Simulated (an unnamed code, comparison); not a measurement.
System: CdO (rock salt), space group Fm-3m (No. 225).

Calculation (unnamed code): density functional and related methods for the ideal system with static nuclei, beside a published experiment.

measurement temperature 300 K.

The measurement: Cd K-edge EXAFS; solid-state reaction powder diluted in BN.

Settings: LDA: 420 eV, k mesh 16×16×16, own relaxed cell; PBE: 420 eV, k mesh 16×16×16, own relaxed cell; PBE+D3(BJ): 420 eV, k mesh 16×16×16, own relaxed cell; PBEsol: 420 eV, k mesh 16×16×16, own relaxed cell.

Describe the result: the distance Cd–Cd by several levels of theory beside the measured value. The cases: LDA; PBE; PBE+D3(BJ); PBEsol.

The measured value is 3.329 ± 0.006 Å. About equally near: PBEsol; PBE+D3(BJ). From nearest to farthest: PBEsol 3.317 (−0.4 %); PBE+D3(BJ) 3.342 (+0.4 %); PBE 3.372 (+1.3 %); LDA 3.277 (−1.6 %) (values in Å). The measurement lies within the span of the levels.

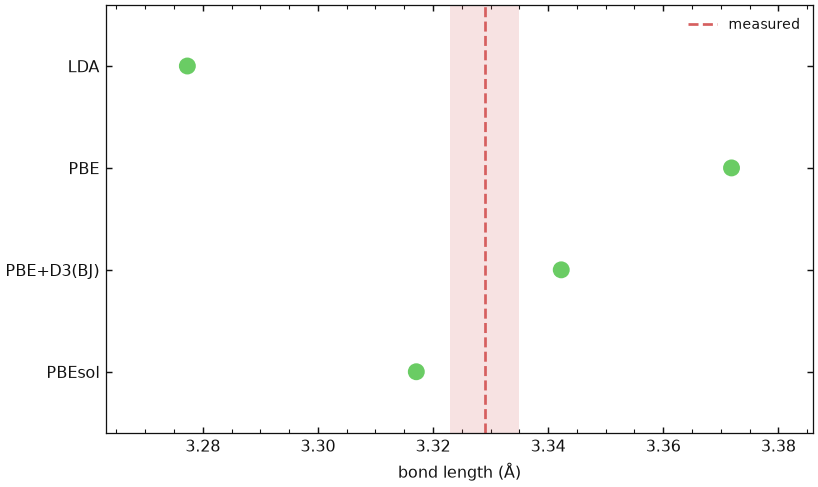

The band shows the stated uncertainty of the measurement.

Note: about the measurement: EXAFS fit distance at ambient temperature, includes thermal motion; third cumulant fitted; about the measurement and the calculation: same second-neighbour distance; EXAFS value at 300 K includes thermal motion, computed one is static; runs made as convergence tests (coarser mesh, lower cutoff, thinner slab) are left out here.

Notes kept with the whole set of runs made for this paper; some concern runs or levels that aren't shown here:
- Warning in the output of PBE, cutoff lowered to 240 eV probe on 6×6×6, PBE, cutoff lowered to 240 eV relax on 16×16×16, PBE, cutoff lowered to 240 eV tightm on 16×16×16: Warning: basis.ecutwfc = 240 eV is below the records' recommended 420 eV, and the density's cutoff is lower with it unless basis.ecutrho_ratio is high enough to keep the records' density cutoff: compare with a run at a higher cutoff
- The levels marked 'coarse k mesh' or 'cutoff lowered' are unconverged on purpose, to show what the saving costs.
- The runs used are flagged as follows: the cutoff lies below the one recommended for the datasets (PBE, cutoff lowered to 240 eV probe on 6×6×6, PBE, cutoff lowered to 240 eV relax on 16×16×16, PBE, cutoff lowered to 240 eV tightm on 16×16×16).
- The levels differ in their occupations: smearing of 0.15 eV for PBE, coarse k mesh, PBE, cutoff lowered to 240 eV, LDA, PBE, PBEsol; smearing of 0.1 eV for PBE+D3(BJ).

Wall-clock times with 2 atoms in the input, where recorded: PBEsol single point, 0.76 s; LDA single point, 0.81 s; PBE single point (2 runs), 0.69 to 0.94 s each; PBEsol cell relaxation (2 runs), 11 to 14 s each; PBE cell relaxation (5 runs), 2.2 to 24 s each; PBE+D3(BJ) cell relaxation, 18 s; LDA cell relaxation (2 runs), 17 to 30 s each. They ran on one thread of AMD EPYC 9R45 (Zen 5) or Arm Neoverse V1 (where recorded). Launch command: `dft run input.yaml --threads 1 --pin off --max-ram 2560MiB --backend cpu --events-out ev --progress --plain --runs-dir out`. This isn't a like-for-like benchmark. Some hosts were shared, and the unnamed code was a development build.
